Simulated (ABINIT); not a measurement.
## HgSe: geometry relaxation (part 2 of 2)

HgSe (F-43m, 2 atoms in the cell); Kohn-Sham DFT of a periodic cell, PBEsol, PseudoDojo NC SR PBEsol v0.4.1 standard, no spin polarisation (ABINIT 10.8.3); cutoff 1170.09 eV, 6×6×6 k-mesh, fermi-dirac of 0.05 eV. The structure derives from an entry of the Crystallography Open Database.

Geometry of the input (Å; fractional positions):
```
0.0000  3.0390  3.0390
3.0390  0.0000  3.0390
3.0390  3.0390  0.0000
Hg 0.0000  0.0000  0.0000
Se 0.7500  0.7500  0.7500
```

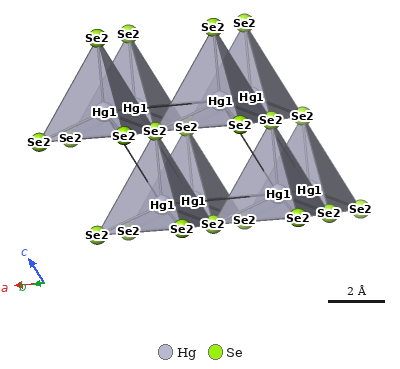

The geometry at step 2 of the log (polyhedral view of the cell of the calculation, seen at an oblique angle; polyhedra are completed across the faces of the cell; atoms are numbered from 1 in the order of the input).

## What the program printed, continued
```
 Cartesian coordinates (xcart) [bohr]
  0.00000000000000E+00  0.00000000000000E+00  0.00000000000000E+00
  8.62730718386238E+00  8.62730718386238E+00  8.62730718386238E+00
 Reduced coordinates (xred)
  0.00000000000000E+00  0.00000000000000E+00  0.00000000000000E+00
  7.50000000000000E-01  7.50000000000000E-01  7.50000000000000E-01
 Cartesian forces (fcart) [Ha/bohr]; max,rms= 8.77802E-29 5.60287E-29 (free atoms)
  2.92600558077857E-29  2.92600558077857E-29 -8.77801674233571E-29
 -2.92600558077857E-29 -2.92600558077857E-29  8.77801674233571E-29
 Gradient of E wrt nuclear positions in reduced coordinates (gred)
  3.36580652894298E-28  3.36580652894298E-28 -3.36580652894298E-28
 -3.36580652894298E-28 -3.36580652894298E-28  3.36580652894298E-28
 Scale of Primitive Cell (acell) [bohr]
  8.13390321745135E+00  8.13390321745135E+00  8.13390321745135E+00
 Real space primitive translations (rprimd) [bohr]
  0.00000000000000E+00  5.75153812257492E+00  5.75153812257492E+00
  5.75153812257492E+00  0.00000000000000E+00  5.75153812257492E+00
  5.75153812257492E+00  5.75153812257492E+00  0.00000000000000E+00
 Unitary Cell Volume (ucvol) [Bohr^3]=  3.80523956693905E+02
 Angles (23,13,12)= [degrees]
  6.00000000000000E+01  6.00000000000000E+01  6.00000000000000E+01
 Lengths [Bohr]
  8.13390321745135E+00  8.13390321745135E+00  8.13390321745135E+00
 Stress tensor in cartesian coordinates (strten) [Ha/bohr^3]
 -4.12968288603550E-05  0.00000000000000E+00  0.00000000000000E+00
  0.00000000000000E+00 -4.12968288603533E-05  0.00000000000000E+00
  0.00000000000000E+00  0.00000000000000E+00 -4.12968288603568E-05
 Total energy (etotal) [Ha]= -2.87676373678267E+02

 Difference of energy with previous step (new-old):
           Absolute (Ha)=-7.85751E-05
           Relative     =-2.73137E-07

--- Iteration: ( 3/50) Internal Cycle: (1/1)
--------------------------------------------------------------------------------

---SELF-CONSISTENT-FIELD CONVERGENCE--------------------------------------------

--- !BeginCycle
iteration_state: {dtset: 1, itime: 3, icycle: 1, }
solver: {iscf: 7, nstep: 80, nline: 4, wfoptalg: 0, }
tolerances: {tolvrs: 1.00E-12, }
...

     iter   Etot(hartree)      deltaE(h)  residm     vres2
 ETOT  1  -287.63134184167    -2.876E+02 6.192E-05 6.020E+02
 ETOT  2  -287.66614391559    -3.480E-02 1.088E-04 7.122E+01
 ETOT  3  -287.67541570586    -9.272E-03 2.687E-04 1.673E+01
 ETOT  4  -287.67650110941    -1.085E-03 2.826E-05 1.360E+00
 ETOT  5  -287.67654535854    -4.425E-05 1.452E-05 3.931E-02
 ETOT  6  -287.67654624739    -8.889E-07 3.197E-06 3.553E-04
 ETOT  7  -287.67654625895    -1.155E-08 1.122E-06 1.089E-05
 ETOT  8  -287.67654625920    -2.489E-10 3.840E-07 1.477E-06
 ETOT  9  -287.67654625920    -6.480E-12 1.553E-07 1.330E-07
 ETOT 10  -287.67654625921    -1.279E-11 5.295E-08 4.540E-09
 ETOT 11  -287.67654625921     7.219E-12 2.083E-08 2.730E-11
 ETOT 12  -287.67654625920     4.547E-12 7.232E-09 2.500E-13

 At SCF step   12       vres2   =  2.50E-13 < tolvrs=  1.00E-12 =>converged.

 Cartesian components of stress tensor (hartree/bohr^3)
  sigma(1 1)= -1.74619193E-06  sigma(3 2)=  0.00000000E+00
  sigma(2 2)= -1.74619193E-06  sigma(3 1)=  0.00000000E+00
  sigma(3 3)= -1.74619193E-06  sigma(2 1)=  0.00000000E+00

--- !ResultsGS
iteration_state: {dtset: 1, itime: 3, icycle: 1, }
comment   : Summary of ground state results
lattice_vectors:
- [  0.0000000,   5.7924398,   5.7924398, ]
- [  5.7924398,   0.0000000,   5.7924398, ]
- [  5.7924398,   5.7924398,   0.0000000, ]
lattice_lengths: [   8.19175,    8.19175,    8.19175, ]
lattice_angles: [ 60.000,  60.000,  60.000, ] # degrees, (23, 13, 12)
lattice_volume:   3.8870004E+02
convergence: {deltae:  4.547E-12, res2:  2.500E-13, residm:  7.232E-09, diffor: null, }
etotal    :  -2.87676546E+02
entropy   :   0.00000000E+00
fermie    :   1.62720273E-01
cartesian_stress_tensor: # hartree/bohr^3
- [ -1.74619193E-06,   0.00000000E+00,   0.00000000E+00, ]
- [  0.00000000E+00,  -1.74619193E-06,   0.00000000E+00, ]
- [  0.00000000E+00,   0.00000000E+00,  -1.74619193E-06, ]
pressure_GPa:   5.1375E-02
xred      :
- [ -4.3803E-29,  -4.3803E-29,   7.3005E-29, Hg]
- [  7.5000E-01,   7.5000E-01,   7.5000E-01, Se]
cartesian_forces: # hartree/bohr
- [  3.63168051E-31,   3.63168051E-31,  -1.08950415E-30, ]
- [ -3.63168051E-31,  -3.63168051E-31,   1.08950415E-30, ]
force_length_stats: {min:   1.20449216E-30, max:   1.20449216E-30, mean:   1.20449216E-30, }
...

 Integrated electronic density in atomic spheres:
 ------------------------------------------------
 Atom  Sphere_radius  Integrated_density
    1        2.00000         16.50489856
    2        2.00000         13.20496706

---OUTPUT-----------------------------------------------------------------------

 Cartesian coordinates (xcart) [bohr]
  1.69150008554585E-28  1.69150008554585E-28 -5.07450025663754E-28
  8.68865972663679E+00  8.68865972663679E+00  8.68865972663680E+00
 Reduced coordinates (xred)
 -4.38027879122772E-29 -4.38027879122772E-29  7.30046465204620E-29
  7.50000000000000E-01  7.50000000000000E-01  7.50000000000000E-01
 Cartesian forces (fcart) [Ha/bohr]; max,rms= 1.08950E-30 6.95414E-31 (free atoms)
  3.63168051248504E-31  3.63168051248504E-31 -1.08950415374551E-30
 -3.63168051248504E-31 -3.63168051248504E-31  1.08950415374551E-30
 Gradient of E wrt nuclear positions in reduced coordinates (gred)
  4.20725816117873E-30  4.20725816117873E-30 -4.20725816117873E-30
 -4.20725816117873E-30 -4.20725816117873E-30  4.20725816117873E-30
 Scale of Primitive Cell (acell) [bohr]
  8.19174694950311E+00  8.19174694950311E+00  8.19174694950311E+00
 Real space primitive translations (rprimd) [bohr]
  0.00000000000000E+00  5.79243981775786E+00  5.79243981775786E+00
  5.79243981775786E+00  0.00000000000000E+00  5.79243981775786E+00
  5.79243981775786E+00  5.79243981775786E+00  0.00000000000000E+00
 Unitary Cell Volume (ucvol) [Bohr^3]=  3.88700040993195E+02
 Angles (23,13,12)= [degrees]
  6.00000000000000E+01  6.00000000000000E+01  6.00000000000000E+01
 Lengths [Bohr]
  8.19174694950311E+00  8.19174694950311E+00  8.19174694950311E+00
 Stress tensor in cartesian coordinates (strten) [Ha/bohr^3]
 -1.74619193414952E-06  0.00000000000000E+00  0.00000000000000E+00
  0.00000000000000E+00 -1.74619193415125E-06  0.00000000000000E+00
  0.00000000000000E+00  0.00000000000000E+00 -1.74619193415472E-06
 Total energy (etotal) [Ha]= -2.87676546259203E+02

 Difference of energy with previous step (new-old):
           Absolute (Ha)=-1.72581E-04
           Relative     =-5.99913E-07

--- Iteration: ( 4/50) Internal Cycle: (1/1)
--------------------------------------------------------------------------------

---SELF-CONSISTENT-FIELD CONVERGENCE--------------------------------------------

--- !BeginCycle
iteration_state: {dtset: 1, itime: 4, icycle: 1, }
solver: {iscf: 7, nstep: 80, nline: 4, wfoptalg: 0, }
tolerances: {tolvrs: 1.00E-12, }
...

     iter   Etot(hartree)      deltaE(h)  residm     vres2
 ETOT  1  -287.67646689318    -2.877E+02 1.891E-07 1.094E+00
 ETOT  2  -287.67653036927    -6.348E-05 2.624E-07 1.077E-01
 ETOT  3  -287.67654415499    -1.379E-05 4.611E-07 3.692E-02
 ETOT  4  -287.67654649351    -2.339E-06 6.221E-08 3.038E-03
 ETOT  5  -287.67654659127    -9.775E-08 5.496E-08 7.905E-05
 ETOT  6  -287.67654659439    -3.123E-09 1.007E-08 5.253E-07
 ETOT  7  -287.67654659440    -3.752E-12 6.606E-09 3.140E-08
 ETOT  8  -287.67654659439     1.023E-12 1.328E-09 2.626E-09
 ETOT  9  -287.67654659440    -5.173E-12 9.117E-10 2.443E-10
 ETOT 10  -287.67654659440     5.684E-14 1.846E-10 6.138E-12
 ETOT 11  -287.67654659439     1.000E-11 1.240E-10 7.458E-14

 At SCF step   11       vres2   =  7.46E-14 < tolvrs=  1.00E-12 =>converged.

 Cartesian components of stress tensor (hartree/bohr^3)
  sigma(1 1)= -6.14376040E-08  sigma(3 2)=  0.00000000E+00
  sigma(2 2)= -6.14376040E-08  sigma(3 1)=  0.00000000E+00
  sigma(3 3)= -6.14376040E-08  sigma(2 1)=  0.00000000E+00

--- !ResultsGS
iteration_state: {dtset: 1, itime: 4, icycle: 1, }
comment   : Summary of ground state results
lattice_vectors:
- [  0.0000000,   5.7942862,   5.7942862, ]
- [  5.7942862,   0.0000000,   5.7942862, ]
- [  5.7942862,   5.7942862,   0.0000000, ]
lattice_lengths: [   8.19436,    8.19436,    8.19436, ]
lattice_angles: [ 60.000,  60.000,  60.000, ] # degrees, (23, 13, 12)
lattice_volume:   3.8907186E+02
convergence: {deltae:  1.000E-11, res2:  7.458E-14, residm:  1.240E-10, diffor: null, }
etotal    :  -2.87676547E+02
entropy   :   0.00000000E+00
fermie    :   1.62287583E-01
cartesian_stress_tensor: # hartree/bohr^3
- [ -6.14376040E-08,   0.00000000E+00,   0.00000000E+00, ]
- [  0.00000000E+00,  -6.14376040E-08,   0.00000000E+00, ]
- [  0.00000000E+00,   0.00000000E+00,  -6.14376040E-08, ]
pressure_GPa:   1.8076E-03
xred      :
- [ -4.5535E-29,  -4.5535E-29,   7.5891E-29, Hg]
- [  7.5000E-01,   7.5000E-01,   7.5000E-01, Se]
cartesian_forces: # hartree/bohr
- [ -0.00000000E+00,  -0.00000000E+00,  -0.00000000E+00, ]
- [ -0.00000000E+00,  -0.00000000E+00,  -0.00000000E+00, ]
force_length_stats: {min:   0.00000000E+00, max:   0.00000000E+00, mean:   0.00000000E+00, }
...

 Integrated electronic density in atomic spheres:
 ------------------------------------------------
 Atom  Sphere_radius  Integrated_density
    1        2.00000         16.50759826
    2        2.00000         13.20677126

---OUTPUT-----------------------------------------------------------------------

 Cartesian coordinates (xcart) [bohr]
  1.75893740124237E-28  1.75893740124238E-28 -5.27681220372712E-28
  8.69142931885654E+00  8.69142931885654E+00  8.69142931885654E+00
 Reduced coordinates (xred)
 -4.55346181577878E-29 -4.55346181577878E-29  7.58910302629796E-29
  7.50000000000000E-01  7.50000000000000E-01  7.50000000000000E-01
 Cartesian forces (fcart) [Ha/bohr]; max,rms= 0.00000E+00 0.00000E+00 (free atoms)
 -0.00000000000000E+00 -0.00000000000000E+00 -0.00000000000000E+00
 -0.00000000000000E+00 -0.00000000000000E+00 -0.00000000000000E+00
 Gradient of E wrt nuclear positions in reduced coordinates (gred)
  0.00000000000000E+00  0.00000000000000E+00  0.00000000000000E+00
  0.00000000000000E+00  0.00000000000000E+00  0.00000000000000E+00
 Scale of Primitive Cell (acell) [bohr]
  8.19435814608937E+00  8.19435814608938E+00  8.19435814608938E+00
 Real space primitive translations (rprimd) [bohr]
  0.00000000000000E+00  5.79428621257102E+00  5.79428621257102E+00
  5.79428621257103E+00  0.00000000000000E+00  5.79428621257103E+00
  5.79428621257103E+00  5.79428621257103E+00  0.00000000000000E+00
 Unitary Cell Volume (ucvol) [Bohr^3]=  3.89071864900620E+02
 Angles (23,13,12)= [degrees]
  6.00000000000000E+01  6.00000000000000E+01  6.00000000000000E+01
 Lengths [Bohr]
  8.19435814608937E+00  8.19435814608938E+00  8.19435814608938E+00
 Stress tensor in cartesian coordinates (strten) [Ha/bohr^3]
 -6.14376040129067E-08  0.00000000000000E+00  0.00000000000000E+00
  0.00000000000000E+00 -6.14376040007636E-08  0.00000000000000E+00
  0.00000000000000E+00  0.00000000000000E+00 -6.14376040007636E-08
 Total energy (etotal) [Ha]= -2.87676546594389E+02

 Difference of energy with previous step (new-old):
           Absolute (Ha)=-3.35186E-07
           Relative     =-1.16515E-09

 At Broyd/MD step   4, gradients are converged :
  max grad (force/stress) = 6.1438E-06 < tolmxf= 2.0000E-05 ha/bohr (free atoms)

================================================================================

 ----iterations are completed or convergence reached----

 Mean square residual over all n,k,spin=   39.069E-14; max=  12.402E-11
 reduced coordinates (array xred) for    2 atoms
      -0.000000000000     -0.000000000000      0.000000000000
       0.750000000000      0.750000000000      0.750000000000
 rms dE/dt=  0.0000E+00; max dE/dt=  0.0000E+00; dE/dt below (all hartree)
    1       0.000000000000      0.000000000000      0.000000000000
    2       0.000000000000      0.000000000000      0.000000000000

 cartesian coordinates (angstrom) at end:
    1      0.00000000000000     0.00000000000000    -0.00000000000000
    2      4.59930632259284     4.59930632259284     4.59930632259284

 cartesian forces (hartree/bohr) at end:
    1     -0.00000000000000    -0.00000000000000    -0.00000000000000
    2     -0.00000000000000    -0.00000000000000    -0.00000000000000
 frms,max,avg= 0.0000000E+00 0.0000000E+00   0.000E+00  0.000E+00  0.000E+00 h/b

 cartesian forces (eV/Angstrom) at end:
    1     -0.00000000000000    -0.00000000000000    -0.00000000000000
    2     -0.00000000000000    -0.00000000000000    -0.00000000000000
 frms,max,avg= 0.0000000E+00 0.0000000E+00   0.000E+00  0.000E+00  0.000E+00 e/A
 length scales=  8.194358146089  8.194358146089  8.194358146089 bohr
              =  4.336267585946  4.336267585946  4.336267585946 angstroms
 Fermi (or HOMO) energy (hartree) =   0.16229   Average Vxc (hartree)=  -0.35855
 Eigenvalues (hartree) for nkpt=  16  k points:
 kpt#   1, nband= 22, wtk=  0.00463, kpt=  0.0000  0.0000  0.0000 (reduced coord)
  -4.05190   -2.15136   -2.15136   -2.15136   -1.58515   -1.58515   -1.58515   -1.58503
  -1.58503   -0.32851   -0.09695   -0.09695   -0.09695   -0.07088   -0.07088    0.12162
   0.16089    0.16089    0.16089    0.36153    0.36153    0.36153
      occupation numbers for kpt#   1
   2.00000    2.00000    2.00000    2.00000    2.00000    2.00000    2.00000    2.00000
   2.00000    2.00000    2.00000    2.00000    2.00000    2.00000    2.00000    2.00000
   1.36397    1.36397    1.36397    0.00000    0.00000    0.00000
 prteigrs : prtvol=0 or 1, do not print more k-points.

--- !EnergyTerms
iteration_state     : {dtset: 1, itime: 4, icycle: 1, }
comment             : Components of total free energy in Hartree
kinetic             :  1.26010902272263E+02
hartree             :  8.91685874792456E+01
xc                  : -5.13981804705194E+01
Ewald energy        : -1.51912954083878E+02
psp_core            :  5.52422872464410E+00
local_psp           : -2.58498364539486E+02
non_local_psp       : -4.65707285982698E+01
internal            : -2.87676509216000E+02
'-kT*entropy'       : -3.73783894890906E-05
total_energy        : -2.87676546594389E+02
total_energy_eV     : -7.82807762328988E+03
band_energy         : -3.78678475101457E+01
...

 Cartesian components of stress tensor (hartree/bohr^3)
  sigma(1 1)= -6.14376040E-08  sigma(3 2)=  0.00000000E+00
  sigma(2 2)= -6.14376040E-08  sigma(3 1)=  0.00000000E+00
  sigma(3 3)= -6.14376040E-08  sigma(2 1)=  0.00000000E+00

-Cartesian components of stress tensor (GPa)         [Pressure=  1.8076E-03 GPa]
- sigma(1 1)= -1.80755672E-03  sigma(3 2)=  0.00000000E+00
- sigma(2 2)= -1.80755672E-03  sigma(3 1)=  0.00000000E+00
- sigma(3 3)= -1.80755672E-03  sigma(2 1)=  0.00000000E+00

== END DATASET(S) ==============================================================
================================================================================

 -outvars: echo values of variables after computation  --------
            acell      8.1943581461E+00  8.1943581461E+00  8.1943581461E+00 Bohr
           etotal     -2.8767654659E+02
            fcart     -0.0000000000E+00 -0.0000000000E+00 -0.0000000000E+00
                      -0.0000000000E+00 -0.0000000000E+00 -0.0000000000E+00
            rprim      0.0000000000E+00  7.0710678119E-01  7.0710678119E-01
                       7.0710678119E-01  0.0000000000E+00  7.0710678119E-01
                       7.0710678119E-01  7.0710678119E-01  0.0000000000E+00
           strten     -6.1437604013E-08 -6.1437604001E-08 -6.1437604001E-08
                       0.0000000000E+00  0.0000000000E+00  0.0000000000E+00
           xangst      9.3078958751E-29  9.3078958751E-29 -2.7923687625E-28
                       4.5993063226E+00  4.5993063226E+00  4.5993063226E+00
             xred     -4.5534618158E-29 -4.5534618158E-29  7.5891030263E-29
                       7.5000000000E-01  7.5000000000E-01  7.5000000000E-01
 Calculation completed.
```

## Trajectory as extended XYZ (Å, eV, eV/Å), 4 frames, from step=0 to step=3
```
2
Lattice="0.0000 3.0390 3.0390 3.0390 0.0000 3.0390 3.0390 3.0390 0.0000" Properties=species:S:1:pos:R:3:forces:R:3 step=0 energy=-7828.07078
Hg    0.0000    0.0000    0.0000    0.0000   0.0000   0.0000
Se    4.5585    4.5585    4.5585    0.0000   0.0000   0.0000
2
Lattice="0.0000 3.0436 3.0436 3.0436 0.0000 3.0436 3.0436 3.0436 0.0000" Properties=species:S:1:pos:R:3:forces:R:3 step=1 energy=-7828.07292
Hg    0.0000    0.0000    0.0000    0.0000   0.0000   0.0000
Se    4.5654    4.5654    4.5654    0.0000   0.0000   0.0000
2
Lattice="0.0000 3.0652 3.0652 3.0652 0.0000 3.0652 3.0652 3.0652 0.0000" Properties=species:S:1:pos:R:3:forces:R:3 step=2 energy=-7828.07761
Hg    0.0000    0.0000    0.0000    0.0000   0.0000   0.0000
Se    4.5978    4.5978    4.5978    0.0000   0.0000   0.0000
2
Lattice="0.0000 3.0662 3.0662 3.0662 0.0000 3.0662 3.0662 3.0662 0.0000" Properties=species:S:1:pos:R:3:forces:R:3 step=3 energy=-7828.07762
Hg    0.0000    0.0000    0.0000    0.0000   0.0000   0.0000
Se    4.5993    4.5993    4.5993    0.0000   0.0000   0.0000
```

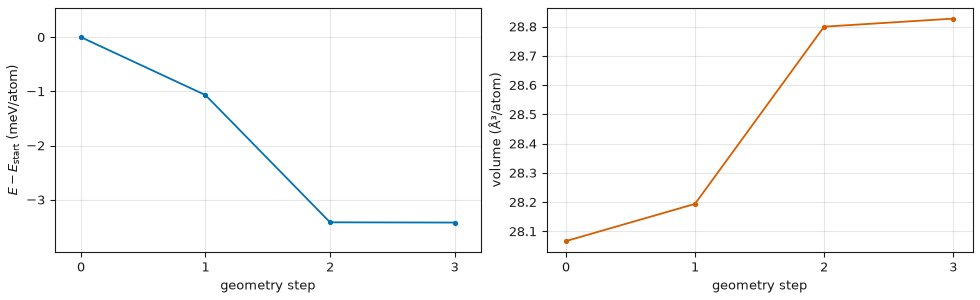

Progress of the relaxation, step by step (steps are counted from 0).

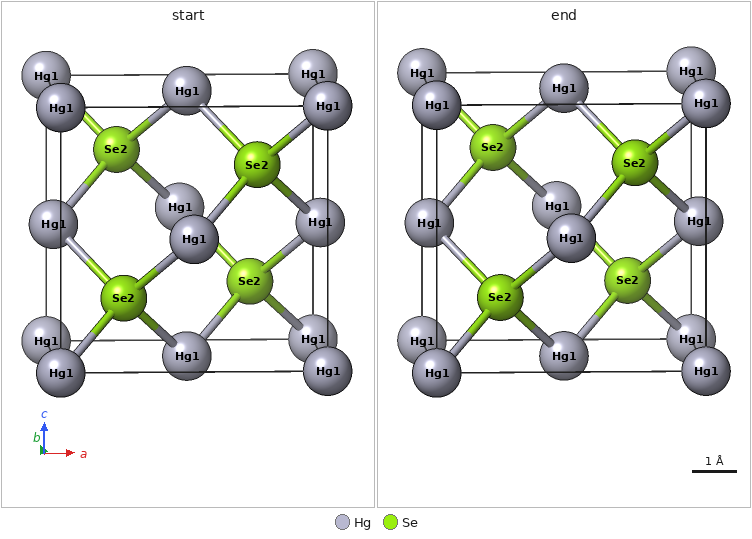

Before (left) and after (right) the relaxation, at one scale (ball-and-stick view of the cell 4 times as large as that of the calculation, set on its symmetry axes, seen at an oblique angle). The atoms keep their places relative to the cell (all moves are under 0.005 Å). The volume changes by +2.7 %, with a = b = c 6.078 → 6.132 Å (+0.9 %). Among the contacts that change: Hg1–Se2 2.632 → 2.655 Å. The space group stays F-43m (No. 216). Over 3 geometry steps the energy falls by 3.4 meV per atom. All forces vanish by symmetry, so only the cell relaxes. (Atoms are counted from 1 in the order of the input.)

The command was `abinit run.abi > log 2>&1`.
